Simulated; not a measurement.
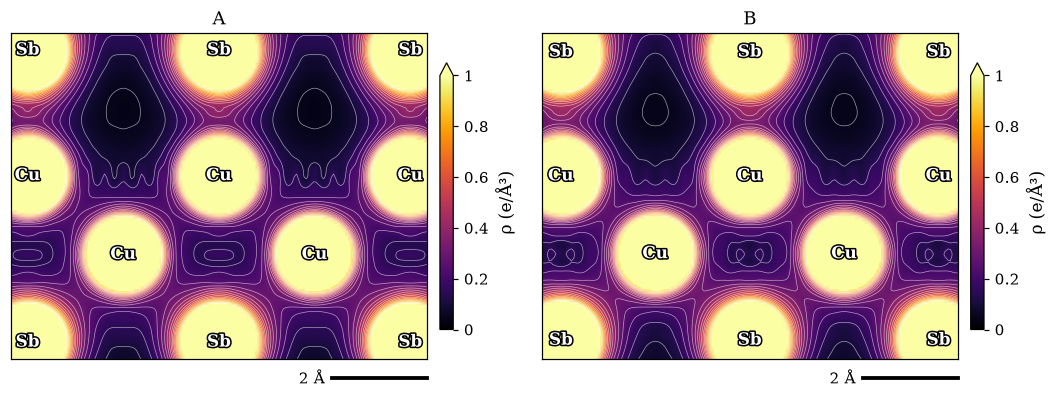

Cu$_{2}$Sb. The valence pseudo-density of two cells that differ in size, on the (010) plane of each (indices in the axes of the calculation cell), at one length scale and on one colour scale: A has 16.6 Å³ an atom and B 16.0.

Theory: Kohn-Sham DFT of a periodic cell, PBE, built-in PAW.

The density is the valence pseudo-density of a PAW calculation; it isn't the true density close to the nuclei.

The larger cell:

```yaml
crystal:
  lattice:
    - [4.02709, 0.00000, 0.00000]
    - [0.00000, 4.02709, 0.00000]
    - [0.00000, 0.00000, 6.14473]
  atoms:
    - { symbol: Sb, position: [0.00000, 0.50000, 0.30000] }
    - { symbol: Sb, position: [0.50000, 0.00000, 0.70000] }
    - { symbol: Cu, position: [0.00000, 0.50000, 0.73000] }
    - { symbol: Cu, position: [0.50000, 0.00000, 0.27000] }
    - { symbol: Cu, position: [0.50000, 0.50000, 0.00000] }
    - { symbol: Cu, position: [0.00000, 0.00000, 0.00000] }
```

The smaller cell: a = 3.974 Å, b = 3.974 Å, c = 6.063 Å, α = 90.00°, β = 90.00°, γ = 90.00°.

### What does the compression do to the bonding and the properties?

From the larger cell to the smaller, Cu–Sb goes from 2.64 to 2.61 Å; Cu–Cu goes from 2.61 to 2.57 Å, and the density at its midpoint from 0.24 to 0.26 e/Å³; the pressure goes from 0.3 to 4.7 GPa.

Run times: of two timed runs behind this (PBE single point; inputs of 6 atoms), the shorter took 5.2 s of wall time and the longer 6.1 s, on 2 threads of Intel Xeon at 2.8 GHz (Skylake/Cascade Lake). Launch command: `dft run input.yaml --threads 2 --pin off --max-ram 5120MiB --backend cpu --events-out ev --progress --plain --runs-dir out`. The hosts were shared with other jobs. The program was a development build.
